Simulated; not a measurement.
Here is a crystal structure:

```yaml
crystal:
  lattice:
    - [2.96465, 0.00000, 0.00000]
    - [0.00000, 4.33356, 0.00000]
    - [0.00000, 0.00000, 4.90007]
  atoms:
    - { symbol: Ga, position: [0.00000, 0.22475, 0.00125] }
    - { symbol: Ga, position: [0.50000, 0.77525, 0.50125] }
    - { symbol: H, position: [0.00000, 0.30507, 0.51875] }
    - { symbol: H, position: [0.50000, 0.69493, 0.01875] }
    - { symbol: O, position: [0.50000, 0.50496, 0.14305] }
    - { symbol: O, position: [0.00000, 0.49504, 0.64305] }
    - { symbol: O, position: [0.50000, 0.99120, 0.85026] }
    - { symbol: O, position: [0.00000, 0.00880, 0.35026] }
```

> Give a crystallographic description of this input.

Its composition is GaHO₂. Space group: Pmn2_1 (No. 31). Lattice: primitive orthorhombic. Content of the cell: 2 Ga, 2 H, 4 O (Z = 2). Each Ga is bonded to six O in a distorted octahedral arrangement at 1.94 to 2.11 Å. Each H has one O at 1.02 Å. O takes two kinds of site: 2a with three Ga and one H (2.04 to 2.11 Å to Ga, 1.02 Å to H); 2a with three Ga at 1.94 to 1.95 Å. The bonds build a three-dimensional framework.

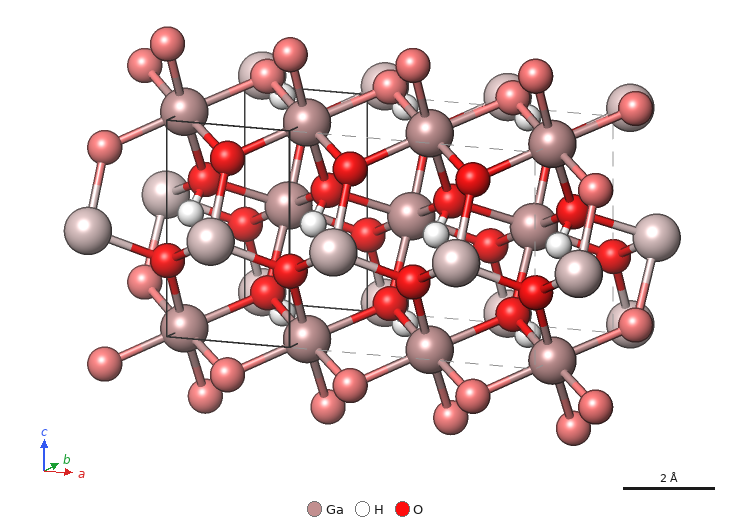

A ball-and-stick picture of a crystal structure, seen slightly off an axis. A block of 3×1×1 cells is shown, with one conventional unit cell in solid outline. Atoms just outside the outline that bond to atoms inside are added, in fainter colours.

The structure comes from a structure listed in the Materials Project. Earlier steps of the study may have refined or changed the cell and positions. It went into a calculation with the program.

Time and hardware: the PBEsol single point behind this (16 atoms in its input) took 0.71 s (wall time) on 4 threads (processor not recorded). Launch command: `dft run input.yaml --threads 4 --pin off --max-ram 5120MiB --backend cpu --events-out ev --progress --plain --runs-dir out`. The program was a development build.
